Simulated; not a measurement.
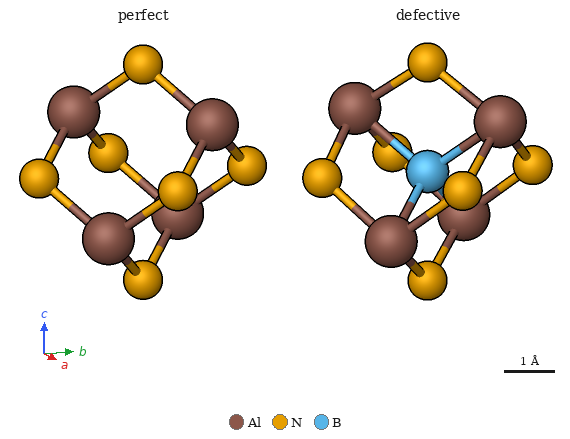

Left: perfect AlN. Right: the same region with one point defect, after relaxing the atoms in a supercell of 16 sites. Style: ball-and-stick. Shown: the atoms within 3.3 Å of one point, slightly off an axis.

Level of theory: DFT PBE, scalar-relativistic, plane waves, PAW. Set-up: plane-wave cutoff 420 eV; k-point mesh 2 × 2 × 2; occupations gaussian; smearing width 0.01 eV; no spin polarisation. The cell is small and the k-mesh coarse, so the numbers are rough. A uniform background neutralises the charged cell. The axes drawn are those of the host's conventional cell.

> What kind of defect was made?

An extra boron atom is put between the host's atoms (an interstitial).

The charge state of the cell is +1.

> How does the lattice respond?

The B atom starts with 4 Al at 1.91 Å, 6 N at 2.20 Å around its place and ends with 4 Al at 2.00 Å, 6 N at 2.23 Å. Of the host's atoms, an aluminium atom moves furthest from its site, by 0.09 Å.

Wall time of the runs, where recorded: PBE single point (16 atoms), 0.45 s; PBE relaxation (17 atoms), 2.2 s. They ran on 4 threads of Arm Neoverse V2. The times give a sense of scale, and aren't a controlled comparison. The machines were shared, so the times are rough. The program was a development build.
